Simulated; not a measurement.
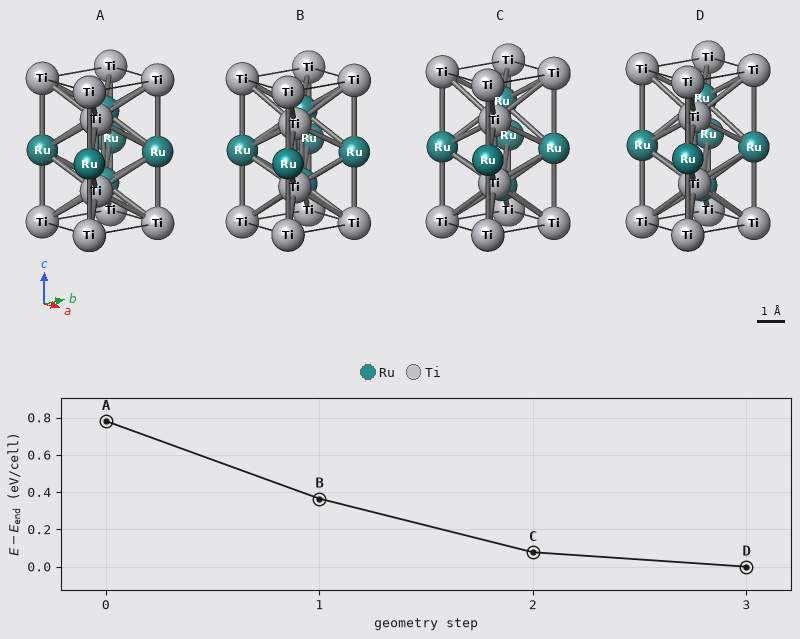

Frames of a relaxation of crystalline TiRu (set up in P-6m2), marked on the history of the run. A ball-and-stick model of the cell of the calculation, seen slightly off an axis.

Case: 3 of 6 Ti sites taken by Ru, cell and atoms relaxed.

These are results of DFT r2SCAN, scalar-relativistic, plane waves, PAW, not measurements. Settings: plane-wave cutoff 500 eV; k-point mesh 12 × 12 × 8; occupations gaussian; smearing width 0.1 eV; no spin polarisation; cell and atoms relaxed; force threshold 0.015 eV/Å; at most 60 steps.

**What happens along the run?**

The run was cut off at its time limit before it had confirmed the relaxation, so the last structure need not be the relaxed one. After 3 geometry steps the energy has fallen by 0.781 eV per cell of the calculation. Largest force component: 1.6 eV/Å at the start, 0.3 eV/Å at the end. The pressure goes from −6.05 to −2.00 GPa. The largest moves relative to the cell, 0.21 Å, are those of Ru atoms. By element the largest moves are Ru 0.21 Å, Ti 0.18 Å. Cell: a = b 4.403 → 4.260 Å (−3.2 %), c 5.491 → 5.856 Å (+6.6 %). Volume −0.2 %. Among the contacts that change: Ru–Ru 2.746 → 3.343 Å, Ti–Ti 2.746 → 3.290 Å, Ru–Ru 2.746 → 2.513 Å, Ru–Ti 2.746 → 2.928 Å. The space group stays P-6m2 (No. 187). From step 0 to 1: Ti atoms move most (0.16 Å), volume −6.0 %, energy −0.416 eV per cell of the calculation. From step 1 to 2: Ru atoms move most (0.13 Å), volume +4.3 %, energy −0.288 eV per cell of the calculation. From step 2 to 3: Ti atoms move most (0.05 Å), volume +1.8 %, energy −77.4 meV per cell of the calculation.

| step | E − E(0), meV/atom | largest force component, eV/Å | pressure, GPa | volume, Å³/atom |
| --- | --- | --- | --- | --- |
| 0 | 0.00 | 1.6434 | -6.05 | 15.365 |
| 1 | -69.39 | 1.1549 | 7.44 | 14.442 |
| 2 | -117.34 | 0.9878 | 0.95 | 15.067 |
| 3 | -130.25 | 0.3040 | -2.00 | 15.340 |

Run time: the r2SCAN cell relaxation behind this (6 atoms in its input) was stopped at its time limit after 10 min of wall time on one thread of Intel Xeon Platinum 8259CL (Skylake/Cascade Lake), with a peak memory of 0.87 GiB. The command was `dft run input.yaml --threads 1 --pin off --max-ram 2560MiB --backend cpu --events-out ev --progress --plain --runs-dir out`. The host was shared with other jobs. The program was a development build.
